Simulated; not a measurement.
**Run report: ZnO, single-point calculation (part 1 of 2)**

System: ZnO (slab, 24 atoms in the cell).
Method: DFT PBE, scalar-relativistic, plane waves, PAW, no spin polarisation.

The structure derives from an entry of the Crystallography Open Database. It belongs to a series of runs on one base structure; here: the substrate alone at its places in the stack. Figures and captions count atoms from 1; the log counts them from 0 in places.

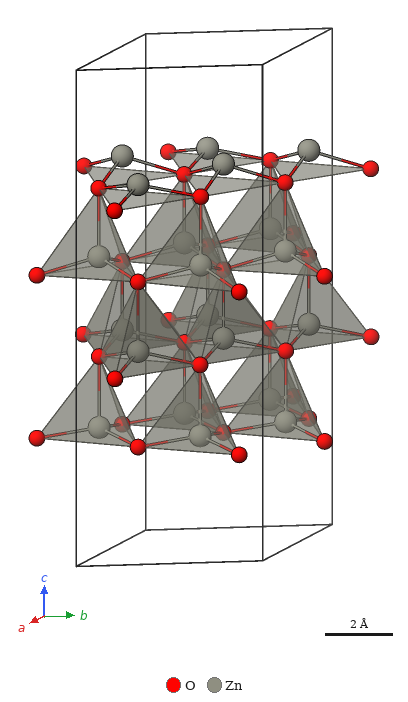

The structure (polyhedral view of the cell of the calculation, with the vacuum cut short, seen slightly off an axis; polyhedra are completed across the faces of the cell).

Input file:
```yaml
crystal:
  lattice:
    - [5.680217882, 0.0, 0.0]
    - [-2.840108941, 4.9192129848, 0.0]
    - [0.0, 0.0, 31.2934060018]
  atoms:
    - { symbol: O, position: [0.6671927129, 0.6661236885, 0.2496726596] }
    - { symbol: O, position: [0.3338572742, -0.0005451648, 0.2496632312] }
    - { symbol: O, position: [0.0005235663, 0.3327907111, 0.249139109] }
    - { symbol: Zn, position: [0.33341104, 0.3327816388, 0.2584413396] }
    - { symbol: Zn, position: [0.0005338423, 0.6656849353, 0.2584426424] }
    - { symbol: Zn, position: [0.6676309735, -9.59195e-05, 0.2584419734] }
    - { symbol: O, position: [0.3329659607, 0.3327386366, 0.3281887668] }
    - { symbol: O, position: [0.0005758582, 0.6651894407, 0.3281928095] }
    - { symbol: O, position: [0.6681272217, 0.0003475751, 0.3281912272] }
    - { symbol: Zn, position: [0.6672182006, 0.666087045, 0.3424737168] }
    - { symbol: Zn, position: [0.3338935188, -0.0005700734, 0.342491464] }
    - { symbol: Zn, position: [0.0005604408, 0.3327567725, 0.3433090789] }
    - { symbol: O, position: [0.6672856279, 0.6660153102, 0.4100356634] }
    - { symbol: O, position: [0.3339693623, -0.0006347812, 0.4100713822] }
    - { symbol: O, position: [0.0006325434, 0.3326906288, 0.4116725277] }
    - { symbol: Zn, position: [0.3367566323, 0.3327517575, 0.4264513937] }
    - { symbol: Zn, position: [0.0005678308, 0.668757536, 0.4264376428] }
    - { symbol: Zn, position: [0.6645710839, -0.0034398378, 0.4264425515] }
    - { symbol: O, position: [0.337511876, 0.3326740021, 0.4937645683] }
    - { symbol: O, position: [0.0006479664, 0.6693027266, 0.4937609802] }
    - { symbol: O, position: [0.6640600818, -0.0042164126, 0.4937600627] }
    - { symbol: Zn, position: [0.6674103159, 0.6658645719, 0.5139292029] }
    - { symbol: Zn, position: [0.3341330325, -0.0007528302, 0.5137358697] }
    - { symbol: Zn, position: [0.0007270265, 0.3325975181, 0.5075078682] }
basis:
  ecutwfc: 420
kpoints:
  mp_grid: { grid: [6, 6, 1] }
hamiltonian:
  xc: pbe
scf:
  occupations: { method: gaussian, width: 0.1 }
output:
  forces: true
  stress: true
  eigenvalues: true
  write_density: true
  write_potential: true
  elf: true
  volumetric_format: npy
efield:
  axis: 3
  dipole_correction: true
  ramp_width: 0.04
```

Machine: 8 threads of AMD EPYC (Zen 5), 32 GiB of memory available, shared host.

Launch command:
```bash
dft run input.yaml --threads 8 --pin off --max-ram 20480MiB --backend cpu --events-out ev --progress --plain --runs-dir out
```

Log:
```
Engine: dft, x86_64-unknown-linux-gnu
Pseudopotentials: kind: paw
Pseudopotential: O, paw, valence charge 6, recommended cutoff 420 eV (normal), O.paw
Pseudopotential: Zn, paw, valence charge 12, recommended cutoff 420 eV (normal), Zn.paw
Functional definition: PBE
  parameter kappa = 0.804
  parameter beta = 0.06672455060314922
  exchange = pbe_x(kappa = kappa, mu = beta*pi^2/3)
  correlation = pbe_c(beta = beta)
Crystal: 24 atoms, lattice volume = 874.407 Å³
Basis set: ecut = 420 eV, 17217 PW (Γ), exchange–correlation on 80×80×432 points (8 copies of the dense FFT grid, shifted against one another)
Bands: 132, of which v1, the nominal top of the filled ones, is band 108 counted from 1 (107 counted from 0)
Symmetry: 1 space group operations
Space group: P1 (ITA 1), of the structure as read, at distance tolerance 9.6e-5 Å
k-points: 20 of 36 (time reversal used)
Non-local potential: O, projectors of the file, l = 0: 2, l = 1: 2, l = 2: 1
Non-local potential: Zn, projectors of the file, l = 0: 2, l = 1: 2, l = 2: 3, l = 3: 1
PAW form: soft (Blöchl's): semilocal exchange-correlation on the pseudo side does not see the compensation charge
PAW one-centre angular grid: O, 110 points (default); XC on 64 Gauss nodes
PAW one-centre angular grid: Zn, 590 points (default); XC on 64 Gauss nodes
Initial density: superposition of atomic densities (neutral atoms: chi_scale 0, normalization atom), corrected by the library's trained network
Initial wavefunctions: pseudopotential atomic-orbital guess
Functional: x = pbe(κ = 0.804, μ = 0.2195149727645171), c = pbe(β = 0.06672455060314922)
SCF iter   1: F=—  HF=-46637.246582 eV  |F-HF|=—  |Δ(HF+E_count)|=         —  Δρ=4.71e-3  dr2=1.10e0  ethr=1.77e-3  p=0.418 e·Å  D=8.64e-2 V/Å  ΔV_dip=-2.71 eV  dr2_dipole=4.26e-1  V_vac-E_F(+/−)=3.72/6.43 eV  ⟨swp⟩=7.7  Hψ=12516  notcnv=0  defer=216
efield: sawtooth ramp at fractional position 0.8615 (placed from the atoms, in the widest stretch of the axis that holds none; the zero of the levels goes with the place), width 0.0400; the density the first Hamiltonian is built on has a dipole p = 0.418 e·Å; the dipole correction subtracts the counter field D = 8.64e-2 V/Å, which shifts the + side's vacuum level by -2.71 eV against the − side's; the planar-averaged density in the ramp window peaks in size at 7.0e-6 e/Å³
preconditioner: auto → LDOS  [insulator: Δε(μ)=0.135 eV  Ē_g=11.348 eV  σ=0.100 eV  W_gap=0.58  n_scr=122 (ndim 8)  ℏωp=18.5 eV  f_vac=0.636  D(μ)=5.49/eV (n_scr^D=10)  ε∞_Penn≈3.6  β→1.0]
SCF iter   2: F=—  HF=-46637.159523 eV  |F-HF|=—  |Δ(HF+E_count)|=   8.71e-2  Δρ=2.24e-3  dr2=5.47e-2  ethr=5.08e-4  p=0.509 e·Å  D=1.05e-1 V/Å  ΔV_dip=-3.29 eV  dr2_dipole=4.04e-3  V_vac-E_F(+/−)=3.45/6.74 eV  ⟨swp⟩=2.0  Hψ=3168  notcnv=0  defer=341
SCF iter   3: F=—  HF=-46637.172406 eV  |F-HF|=—  |Δ(HF+E_count)|=   1.29e-2  Δρ=2.87e-3  dr2=5.64e-2  ethr=2.53e-5  p=0.518 e·Å  D=1.07e-1 V/Å  ΔV_dip=-3.35 eV  dr2_dipole=2.48e-7  V_vac-E_F(+/−)=3.38/6.73 eV  ⟨swp⟩=2.0  Hψ=4592  notcnv=0  defer=341
SCF iter   4: F=—  HF=-46637.150818 eV  |F-HF|=—  |Δ(HF+E_count)|=   2.16e-2  Δρ=1.02e-3  dr2=1.31e-2  ethr=2.53e-5  p=0.526 e·Å  D=1.09e-1 V/Å  ΔV_dip=-3.41 eV  dr2_dipole=3.68e-3  V_vac-E_F(+/−)=3.33/6.74 eV  ⟨swp⟩=2.0  Hψ=5027  notcnv=0  defer=341
SCF iter   5: F=—  HF=-46637.148472 eV  |F-HF|=—  |Δ(HF+E_count)|=   2.35e-3  Δρ=4.36e-4  dr2=3.70e-3  ethr=6.07e-6  p=0.536 e·Å  D=1.11e-1 V/Å  ΔV_dip=-3.47 eV  dr2_dipole=1.34e-3  V_vac-E_F(+/−)=3.27/6.74 eV  ⟨swp⟩=2.0  Hψ=4155  notcnv=0  defer=341
SCF iter   6: F=—  HF=-46637.148263 eV  |F-HF|=—  |Δ(HF+E_count)|=   2.10e-4  Δρ=1.60e-4  dr2=6.78e-4  ethr=1.71e-6  p=0.540 e·Å  D=1.12e-1 V/Å  ΔV_dip=-3.50 eV  dr2_dipole=1.97e-4  V_vac-E_F(+/−)=3.24/6.74 eV  ⟨swp⟩=2.0  Hψ=3811  notcnv=0  defer=341
SCF iter   7: F=—  HF=-46637.148347 eV  |F-HF|=—  |Δ(HF+E_count)|=   8.45e-5  Δρ=1.48e-4  dr2=1.33e-4  ethr=3.14e-7  p=0.546 e·Å  D=1.13e-1 V/Å  ΔV_dip=-3.53 eV  dr2_dipole=1.32e-7  V_vac-E_F(+/−)=3.21/6.74 eV  ⟨swp⟩=2.0  Hψ=4186  notcnv=0  defer=341
SCF iter   8: F=—  HF=-46637.148302 eV  |F-HF|=—  |Δ(HF+E_count)|=   4.48e-5  Δρ=4.49e-5  dr2=1.82e-5  ethr=6.15e-8  p=0.547 e·Å  D=1.13e-1 V/Å  ΔV_dip=-3.54 eV  dr2_dipole=5.47e-8  V_vac-E_F(+/−)=3.20/6.74 eV  ⟨swp⟩=2.0  Hψ=4181  notcnv=0  defer=341
SCF iter   9: F=—  HF=-46637.148314 eV  |F-HF|=—  |Δ(HF+E_count)|=   1.18e-5  Δρ=2.20e-5  dr2=8.74e-6  ethr=8.43e-9  p=0.547 e·Å  D=1.13e-1 V/Å  ΔV_dip=-3.54 eV  dr2_dipole=7.71e-7  V_vac-E_F(+/−)=3.20/6.74 eV  ⟨swp⟩=2.0  Hψ=4516  notcnv=0  defer=341
SCF iter  10: F=—  HF=-46637.148321 eV  |F-HF|=—  |Δ(HF+E_count)|=   6.47e-6  Δρ=1.41e-5  dr2=3.24e-6  ethr=4.05e-9  p=0.547 e·Å  D=1.13e-1 V/Å  ΔV_dip=-3.54 eV  dr2_dipole=3.39e-7  V_vac-E_F(+/−)=3.20/6.74 eV  ⟨swp⟩=2.0  Hψ=3963  notcnv=0  defer=341
SCF iter  11: F=—  HF=-46637.148321 eV  |F-HF|=—  |Δ(HF+E_count)|=   2.16e-7  Δρ=5.14e-6  dr2=4.21e-7  ethr=1.50e-9  p=0.548 e·Å  D=1.13e-1 V/Å  ΔV_dip=-3.55 eV  dr2_dipole=5.27e-8  V_vac-E_F(+/−)=3.19/6.74 eV  ⟨swp⟩=2.0  Hψ=4067  notcnv=0  defer=341
SCF iter  12: F=-46637.148322 eV  HF=-46637.148321 eV  |F-HF|=9.10e-7  |Δ(HF+E_count)|=   3.66e-7  Δρ=2.05e-6  dr2=8.76e-8  ethr=4.63e-11  p=0.548 e·Å  D=1.13e-1 V/Å  ΔV_dip=-3.55 eV  dr2_dipole=2.07e-8  V_vac-E_F(+/−)=3.19/6.74 eV  ⟨swp⟩=28.4  Hψ=28644  notcnv=0
SCF 1 converged in 12 iterations: F = -46637.148322 eV  dr2 = 8.76e-8
  greatest PAW one-centre occupation: 0.988 electrons in one spin orbital (limit 2), on the Zn atom at site 3 (counted from 0), in its partial waves of l = 2
```

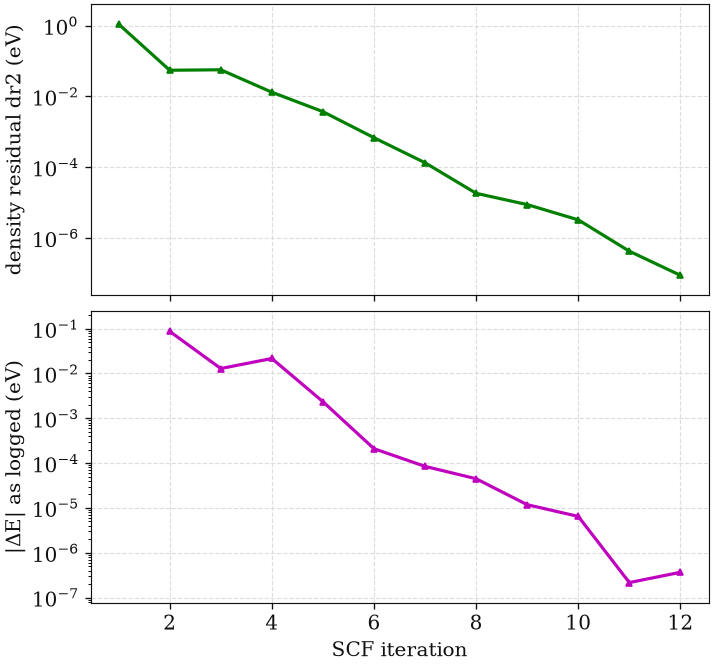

Convergence of the self-consistent field: density residual dr2 and size of the energy change against the SCF iteration. The residual falls almost steadily, with no more than small rises.

```
WARN: The output density's exchange-correlation potential varies sharply where the density is thin. Do not read a vacuum level from v_tot or v_xc, or from such a field of the output density. On a cell that repeats whose density bears no net charge and no dipole along the vacuum's axis use v_es (v_loc + v_h of the components); under efield.dipole_correction with no amplitude use v_es + v_field, which holds any external_charges[].barrier, or the levels of the report's work_function block, which leave it out; under a non-zero efield.amplitude the vacuum is tilted and has no level; on a cell that repeats and bears such a dipole with no correction it is tilted too, and efield.dipole_correction with no amplitude gives each side of its ramp a level where efield: is served; in a cell that repeats whose density bears a net charge (total_charge, or a fill off its count) it is curved and has none; of a slab under crystal.periodic whose density bears no net charge use v_es, which has a level on each side, short of where the two are joined; of another it falls or rises all the way out and has none; of a slab beside external_charges read slab_vacuum_level instead, which it has where they leave it neutral. The grid or the basis barely resolves most such structure, and the values can differ between equally converged runs; as a rule a tighter scf.convergence.dr2_threshold does not remove it. Where the density itself ripples (under the LDA too) a higher basis.ecutwfc lessens it. The files hold the spikes' plane waves up to the density's cutoff. Files: v_tot_of_output_density and the like, and their columns of v_z.tsv (output.write_potential); v_xc_of_output_density and the like, and their columns of v_comp_z.tsv (output.write_potential_components). Measured: with its Gaussian average of σ = 0.25 Å subtracted twice, the exchange-correlation potential is over 0.1 eV at 104 of the grid points where the equally averaged density (valence and model cores) is under 1e-3 e/Å³, and 0.258 eV at the most among them, at an averaged density of 8.7e-8 e/Å³. The input density's (outcome.potential() and, of a run that writes arrays, v_tot and v_xc) is over 0.1 eV, so measured, at 6679 points of its own thin density, 0.311 eV at the most. See output.write_potential in the manual, Limitations
SCF converged after 12 iterations
Free energy (F): -46637.148322 eV
Harris-Foulkes:  -46637.148321 eV  (|F-HF|=9.10e-7)
Internal energy: -46637.113844 eV  (E = F + TS)
E sigma→0 (E₀):  -46637.131083 eV
Entropy (-TS):   -0.034478 eV (-1.437 meV/atom)
Fermi energy:    -0.794102 eV
Dipole field:    D = 0.113246 V/Å  (p = 0.547236 e·Å, saw-weighted, corrected)
Work function:   Φ+ = 3.1955 eV   Φ− = 6.7394 eV
Levels:          The Fermi level and band energies are counted from a zero that moves with the ramp; work functions are not
--- Per-component energies (eV) ---
  E_band       = -1464.458718
  E_kinetic    = 3655.713491
  E_local      = -382245.384471  (includes V_loc(G=0)·N_el)
  E_nonlocal   = 7995.998873
  E_hartree    = 188056.175465
  E_xc         = -2514.951069
  E_vxc        = -1732.094070  (∫ρ·V_xc dr)
  E_paw        = -23867.964173  (= ΣΔE_a)
  E_vpaw       = -5252.259774  (= ΣTr[D̂ρ^β])
  E_aug_tail   = 0.024694  (compensation charges beyond the density's cutoff)
  E_efield     = 0.030986  (sawtooth field / dipole correction)
  E_vefield    = 1.186944  (∫n·V_field dr)
  E_ewald      = 162283.242362
  E_smearing   = -0.034478  (= −TS)
  E_closure    = -0.000000  (closes the sum)
  Σ components = -46637.148322   (vs F -46637.148322, Δ=0.00e0)
--- Forces (eV/Å), atoms counted from 1 ---
  atom   1  O      0.00013475    -0.00004887     0.03598329
  atom   2  O      0.00016367    -0.00002801     0.03568957
  atom   3  O      0.00016184    -0.00006038     0.02730258
  atom   4  Zn    -0.00178158    -0.00016818    -0.05393230
  atom   5  Zn     0.00110846    -0.00171385    -0.05397981
  atom   6  Zn     0.00100841     0.00156235    -0.05394795
  atom   7  O     -0.00497164    -0.00017999     0.17043991
  atom   8  O      0.00280884    -0.00444553     0.17036297
  atom   9  O      0.00258942     0.00443278     0.17041143
  atom  10  Zn     0.00002930    -0.00007648    -0.28378006
  atom  11  Zn     0.00007466     0.00000879    -0.28340934
  atom  12  Zn     0.00013311    -0.00008488    -0.27526700
  atom  13  O      0.00010421    -0.00015432     0.36488295
  atom  14  O      0.00001604     0.00012831     0.36522318
  atom  15  O      0.00036589    -0.00009154     0.36616096
  atom  16  Zn     0.00360434     0.00016636    -0.46881050
  atom  17  Zn    -0.00195163     0.00290443    -0.46723773
  atom  18  Zn    -0.00167858    -0.00320894    -0.46793503
  atom  19  O      0.01898307     0.00050197     1.04739794
  atom  20  O     -0.00950772     0.01579278     1.04690299
  atom  21  O     -0.00792969    -0.01727794     1.04742641
  atom  22  Zn    -0.00133308     0.00181612    -0.89813397
  atom  23  Zn    -0.00215384     0.00018311    -0.88979122
  atom  24  Zn     0.00002208     0.00004170    -0.65201772
  max |Σ_I F_I| component: 5.85e-5 eV/Å
--- Stress (GPa, compression-positive) ---
        0.359507       0.000220      -0.002324
        0.000220       0.358972       0.001281
       -0.002324       0.001281       0.085972
  P = ⅓ Tr σ = 0.2682 GPa (2.682 kbar)
--- Band table (eV; the first three rows and the last of 20) ---
```

Time and hardware: the PBE single point behind this (24 atoms in its input) took 18 s (wall time) on 8 threads of AMD EPYC 9R45 (Zen 5). The machine was shared, and the program was a development build.
